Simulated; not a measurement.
System: Bi₂S₂O, space group P4/nmm (No. 129).

The given structure:
```xyz
10
Lattice="3.9337 0.0000 0.0000 0.0000 3.9337 0.0000 0.0000 0.0000 13.8639" Properties=species:S:1:pos:R:3 pbc="T T T"
Bi    0.0000    1.9668   12.0339
Bi    1.9668    0.0000    1.8300
Bi    1.9668    0.0000    8.1919
Bi    0.0000    1.9668    5.6720
S     1.9668    0.0000   12.4175
S     0.0000    1.9668    1.4464
S     0.0000    1.9668    9.5208
S     1.9668    0.0000    4.3432
O     0.0000    0.0000    6.9320
O     1.9668    1.9668    6.9320
```

One of the inputs:
```
crystal:
  lattice:
    - [3.95410139, 0.0, 0.0]
    - [0.0, 3.95410139, 0.0]
    - [0.0, 0.0, 14.05057958]
  atoms:
    - { symbol: Bi, position: [0.0, 0.5, 0.86649583] }
    - { symbol: Bi, position: [0.5, 0.0, 0.13350417] }
    - { symbol: Bi, position: [0.5, 0.0, 0.58909314] }
    - { symbol: Bi, position: [0.0, 0.5, 0.41090686] }
    - { symbol: S, position: [0.5, 0.0, 0.89431341] }
    - { symbol: S, position: [0.0, 0.5, 0.10568659] }
    - { symbol: S, position: [0.0, 0.5, 0.68748752] }
    - { symbol: S, position: [0.5, 0.0, 0.31251248] }
    - { symbol: O, position: [0.0, 0.0, 0.5] }
    - { symbol: O, position: [0.5, 0.5, 0.5] }
basis:
  ecutwfc: 420
kpoints:
  mp_grid: { grid: [8, 8, 2] }
hamiltonian:
  xc: pbesol
scf:
  occupations: { method: gaussian, width: 0.02 }
output:
  forces: true
  stress: true
  eigenvalues: true
relax:
  adjacent_minimum: "off"
  f_tol: 0.005
  max_steps: 80
  cell: { stress_tol: 0.05 }
```

Launched with:
```bash
dft run input.yaml --threads 2 --pin off --max-ram 5120MiB --backend cpu --events-out ev --progress --plain --runs-dir out
```

Method: third-order Birch-Murnaghan fit to density functional energies at scaled volumes of the given relaxed cell, shape and atoms relaxed at each volume (as far as symmetry leaves them free); energies count from the fitted minimum; plane waves with PAW datasets, Γ-centred k mesh. Level: PBEsol, no spin polarisation.

```csv
setting,value
wave cutoff,420 eV
k mesh,8×8×2
occupations,Gaussian
smearing width,0.02 eV
```

Describe the result: the energy above the minimum, pressure and gap on the k mesh against volume. The volume takes the values 18.878, 19.522, 20.165, 20.809, 21.453, 22.096, 22.740, 23.598 Å³/atom.

A third-order Birch–Murnaghan fit gives V0 = 21.46 Å³/atom, B0 = 53.7 GPa. The energy above the minimum is 75.9 meV/atom at volume 18.878 Å³/atom and 25.7 meV/atom at 23.598 Å³/atom; the lowest computed point is at volume 21.453 Å³/atom (−1.1 meV/atom). The pressure goes from 10.57 GPa at volume 18.878 Å³/atom to −1.39 GPa at 23.598 Å³/atom, not monotonically, with a low of −3.06 GPa at 22.740 Å³/atom, and changes sign near 21.44 Å³/atom. The gap on the k mesh stays open and runs from 0.780 eV at volume 18.878 Å³/atom to 0.893 eV at 23.598 Å³/atom, with its largest value, 0.959 eV, at 22.740 Å³/atom.

```csv
volume (Å³/atom),energy above the minimum (meV/atom),pressure (GPa),gap on the k mesh (eV)
18.878,75.9,10.57,0.780
19.522,40.1,7.37,0.870
20.165,16.2,4.57,0.925
20.809,2.9,2.08,0.925
21.453,-1.1,-0.03,0.942
22.096,2.7,-1.81,0.956
22.740,12.7,-3.06,0.959
23.598,25.7,-1.39,0.893
```

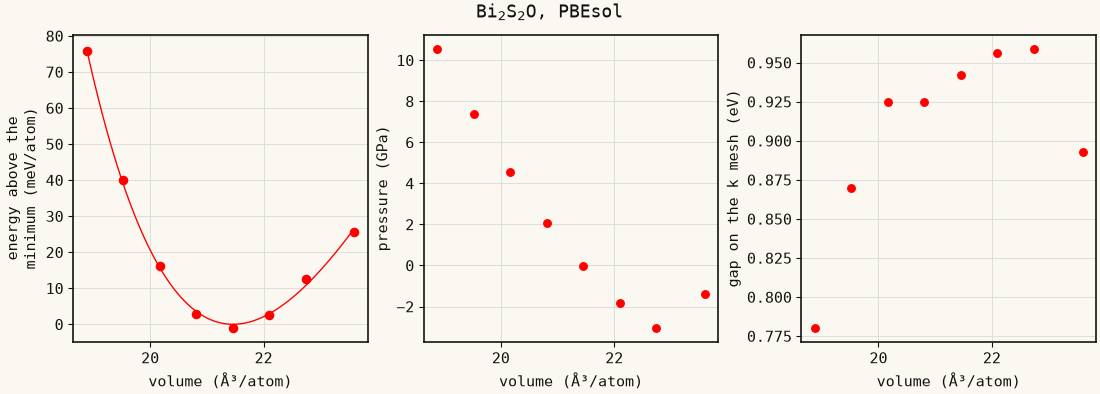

Caveats: poor fit; pressure derivative unusual.

Wall time of the runs with 10 atoms in the input, where recorded: PBEsol fixed-volume relaxation (7 runs), 21 to 97 s each; PBEsol cell relaxation, 24 s. They ran on 2 threads of AMD EPYC 9R45 (Zen 5) or Arm Neoverse V2. Each time covers all that its run computed. The hosts were shared, so the times are rough. The program was a development build.
